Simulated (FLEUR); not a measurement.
**Energy of Hf along an even scaling of the cell**

System: Hf (Fm-3m, 1 atom in the cell).
Method: Kohn-Sham DFT of a periodic cell, PBE, all-electron, no spin polarisation (FLEUR MaX-R8.1 (later development tree)).

The 7 runs differ only in the geometry, by an even scaling of the cell at fixed fractional positions. The structure derives from an entry of the Crystallography Open Database.

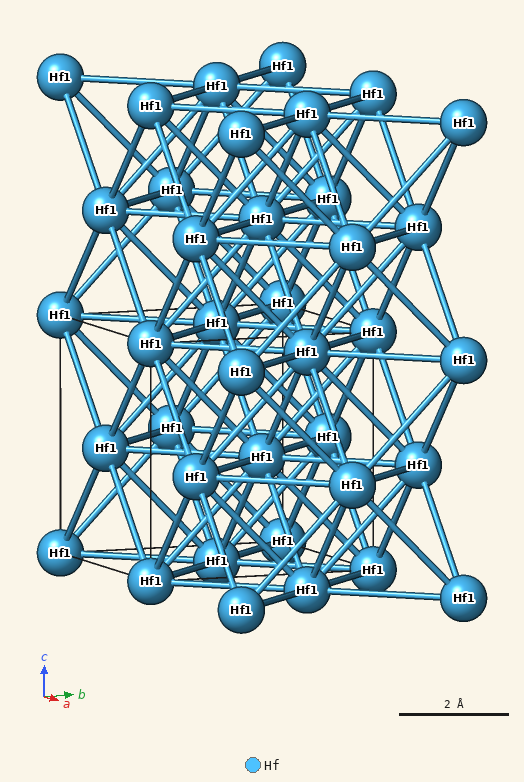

Figure 1. The structure of run 4 (ball-and-stick view of the cell 4 times as large as that of the calculation, set on its symmetry axes, repeated 2 × 1 × 2, seen slightly off an axis; atoms are numbered from 1 in the order of the input).

## Input of run 4
```
<?xml version="1.0" encoding="UTF-8" standalone="no"?>
<fleurInput fleurInputVersion="0.39">
   <comment>
      Hf                                                                                                  
   </comment>
   <calculationSetup>
      <cutoffs Kmax="3.8" Gmax="11.8" GmaxXC="11.8" numbands="0"/>
      <scfLoop itmax="60" minDistance="0.00001" maxIterBroyd="15" imix="Anderson" alpha="0.05" precondParam="0.0" spinf="2.0" sdNocoIR="T"/>
      <coreElectrons ctail="T" frcor="F" kcrel="0" coretail_lmax="0"/>
      <xcFunctional name="pbe" relativisticCorrections="F"/>
      <magnetism jspins="1"/>
      <soc l_soc="F" theta="0.0" phi="0.0" spav="F"/>
      <expertModes spex="0" secvar="F"/>
      <geometryOptimization l_f="T" forcealpha="1.0" forcemix="BFGS" epsdisp="0.0005" epsforce="0.0002"/>
      <ldaU l_linMix="F" mixParam="0.05" spinf="1.0"/>
   </calculationSetup>
   <cell>
      <bzIntegration valenceElectrons="26.0" mode="hist" fermiSmearingEnergy="0.00183747">
         <kPointListSelection listName="default-1"/>
         <!-- k-points included here -->
         <xi:include xmlns:xi="http://www.w3.org/2001/XInclude" href="kpts.xml"> </xi:include>
      </bzIntegration>
      <!-- symmetry operations included here -->
      <xi:include xmlns:xi="http://www.w3.org/2001/XInclude" href="sym.xml"> </xi:include>
      <bulkLattice scale="1.0">
         <bravaisMatrix>
            <row-1>    0.0000000000000000     4.1951919966120004     4.1951919966120004</row-1>
            <row-2>    4.1951919966120004     0.0000000000000000     4.1951919966120004</row-2>
            <row-3>    4.1951919966120004     4.1951919966120004     0.0000000000000000</row-3>
         </bravaisMatrix>
      </bulkLattice>
   </cell>
   <atomSpecies>
      <species name="Hafnium (Hf)" element="Hf" atomicNumber="72">
         <mtSphere radius="2.66" gridPoints="879" logIncrement="0.015"/>
         <atomicCutoffs lmax="11" lnonsphr="8"/>
         <electronConfig flipSpins="F">
            <coreConfig>(1s1/2) (2s1/2) (2p1/2) (2p3/2) (3s1/2) (3p1/2) (3p3/2) (4s1/2) (3d3/2) (3d5/2) (4p1/2) (4p3/2) (4d3/2) (4d5/2)</coreConfig>
            <valenceConfig>(5s1/2) (5p1/2) (5p3/2) (6s1/2) (4f5/2) (4f7/2) (5d3/2) (5d5/2)</valenceConfig>
            <stateOccupation state="(5d3/2)" spinUp="0.400000" spinDown="0.400000"/>
            <stateOccupation state="(5d5/2)" spinUp="0.600000" spinDown="0.600000"/>
         </electronConfig>
         <energyParameters s="6" p="6" d="5" f="4"/>
         <lo type="SCLO" l="0" n="5" eDeriv="0"/>
         <lo type="SCLO" l="1" n="5" eDeriv="0"/>
         <lo type="SCLO" l="2" n="5" eDeriv="2"/>
         <lo type="SCLO" l="3" n="4" eDeriv="2"/>
      </species>
   </atomSpecies>
   <atomGroups>
      <atomGroup species="Hafnium (Hf)">
         <relPos label="                   1">.0000000000 .0000000000 .0000000000</relPos>
         <force calculate="T" relaxXYZ="TTT"/>
      </atomGroup>
   </atomGroups>
   <output dos="F" band="F" slice="F">
      <checks vchk="F" cdinf="F"/>
      <bandDOS minEnergy="-.5*Htr" maxEnergy="0.5*Htr" sigma="0.015" storeEVData="T"/>
      <vacuumDOS vacdos="F" integ="F" star="F" nstars="0" locx1="0.0" locy1="0.0" locx2="0.0" locy2="0.0" nstm="0" tworkf="0.0"/>
      <unfoldingBand unfoldBand="F" supercellX="1" supercellY="1" supercellZ="1"/>
      <plotting iplot="0" polar="F">
         <plot TwoD="T" vec1="  1.0  0.0  0.0" vec2="  0.0  1.0  0.0" vec3="  0.0  0.0  1.0" zero="  0.0  0.0  0.0" file="plot"/>
      </plotting>
      <chargeDensitySlicing numkpt="0" minEigenval="0.0" maxEigenval="0.0" nnne="0" pallst="F"/>
      <specialOutput eonly="F"/>
      <moessbauerParams electricFieldGradient="T" isomerShift="T" coreHyperfine="T" valenceHyperfine="T"/>
      <magneticCircularDichroism mcd="F" energyLo="-10.0" energyUp="0.0"/>
   </output>
  <!-- We include the file relax.xml here to enable relaxations (see documentation) -->
  <xi:include xmlns:xi="http://www.w3.org/2001/XInclude" href="relax.xml"> <xi:fallback/> </xi:include>
</fleurInput>
```

Command:
```bash
inpgen -f crystal.txt -profile fastHighL; fleur_MPI
```

Run 5 has the same physical settings and fractional positions; its lattice vectors (Å) are:
```
   0.000000    2.234702    2.234702
   2.234702    0.000000    2.234702
   2.234702    2.234702    0.000000
```

## Results, with one run withheld

| run | volume per atom (Å³) | free energy per atom, from the lowest run given (meV) |
| --- | --- | --- |
| 1 | 20.569 | 61.03 |
| 2 | 21.007 | 35.00 |
| 3 | 21.444 | 16.49 |
| 4 | 21.882 | 5.10 |
| 5 | 22.320 | ? |
| 6 | 22.757 | 0.00 |
| 7 | 23.195 | 5.30 |

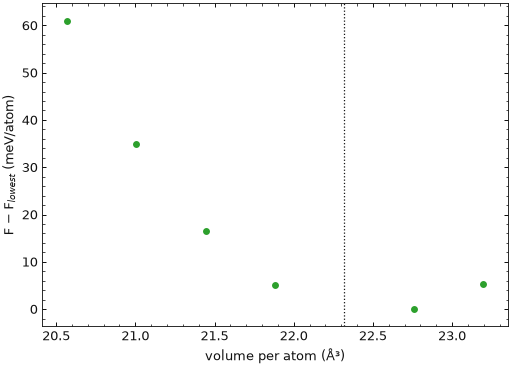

Figure 2. Free energy per atom of the runs given; the dotted line marks run 5.

Fit the runs given and predict run 5.

A cubic polynomial in V^(−2/3) (the Birch–Murnaghan form), fitted to the 6 runs given, misses them by at most 0.08 meV per atom. With x = V^(−2/3) − 0.12824 Å⁻², it reads F = 7.2602 + 5719.1 x + 1.0205e+06 x² + 1.7227e+06 x³ (meV per atom). At run 5 it gives −0.26 meV per atom, and the run itself gives −0.32. The fit has its minimum at 22.514 Å³ per atom, where V d²F/dV² gives 100 GPa: the bulk modulus at this level, since symmetry fixes the shape and the positions.

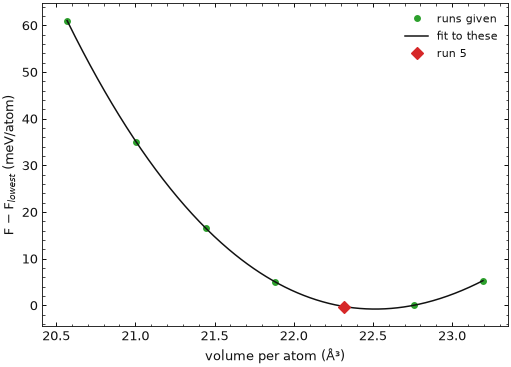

Figure 3. The fit and the withheld run.

## Output (run 5)
```
Welcome to FLEUR        (www.flapw.de)
      MaX-Release 8.1          (www.max-centre.eu)

 ========== k-point set info ==========
 Selected k-point list: default-1
 k-point list type: mesh
 10 x 10 x 10
 Number of k points: 47

 ------------Calculation Setup---------------------------
 Number of MPI-tasks      :            1
 Number of PE/node        :            1
 Number of OMP-threads    :            1
 Most efficient MPI parallelization for:
           1          47
 Additional eigenvalue parallelization possible
 Number of basis functions:          178
 Approximate size of matrices (H+S) per k-point:         0.000 GB
 --------------------------------------------------------

 Iteration:     1   Distance:       8.64479238 me/bohr^3

 Iteration:     2   Distance:       7.77184203 me/bohr^3

 Iteration:     3   Distance:       4.36005660 me/bohr^3

 Iteration:     4   Distance:       1.01316631 me/bohr^3

 Iteration:     5   Distance:       0.84125208 me/bohr^3

 Iteration:     6   Distance:       0.27362352 me/bohr^3

 Iteration:     7   Distance:       0.21508568 me/bohr^3

 Iteration:     8   Distance:       0.01477381 me/bohr^3

 Iteration:     9   Distance:       0.01181970 me/bohr^3

 Iteration:    10   Distance:       0.00455163 me/bohr^3

 Iteration:    11   Distance:       0.00009956 me/bohr^3

 Iteration:    12   Distance:       0.00013909 me/bohr^3

 Iteration:    13   Distance:       0.00000112 me/bohr^3

 ********************************************************************
 Run finished successfully
 Stop message:
   all done
 ********************************************************************
```

Notes: Spin–orbit coupling is left out, which matters for Hf.

Wall-clock times: PBE equation of state (6 runs), 11 to 12 s each; PBE single point, 23 s. They ran on one thread of Arm Neoverse V1. This isn't a like-for-like benchmark. The hosts were shared with other jobs, which can slow a run.
